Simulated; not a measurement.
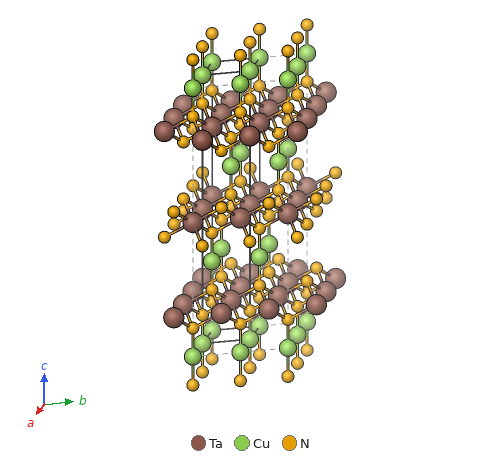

TaCuN2 (space group R-3m, No. 166): the end point of a relaxation with DFT r2SCAN, scalar-relativistic, plane waves, PAW.

Bonds are taken as Cu–N below 2.1 Å and N–Ta below 2.4 Å; no other contact counts. Atoms with one bond or none are removed and atoms with two bonds are replaced by edges, until no such atom is left.

### What kind of net remains, and which atoms are its nodes?

A binodal (4,6)-connected, three-periodic net: N is a 4-connected node; Ta is a 6-connected node, in the ratio 2:1. Cu becomes part of the edges.

### Is the net interpenetrated?

It is a single net, without interpenetration.

### How many nodes does the smallest cycle have?

Four.

### Give the first five terms of the coordination sequence (nodes one, two, three … edges away).

N: 4, 15, 27, 49, 76; Ta: 6, 12, 30, 50, 74.

A run of the r2SCAN cell relaxation behind this (4 atoms in its input) took 2.7 min (wall time) on one thread of Intel Xeon Platinum 8375C (Ice Lake). The host was shared with other jobs. The program was a development build.
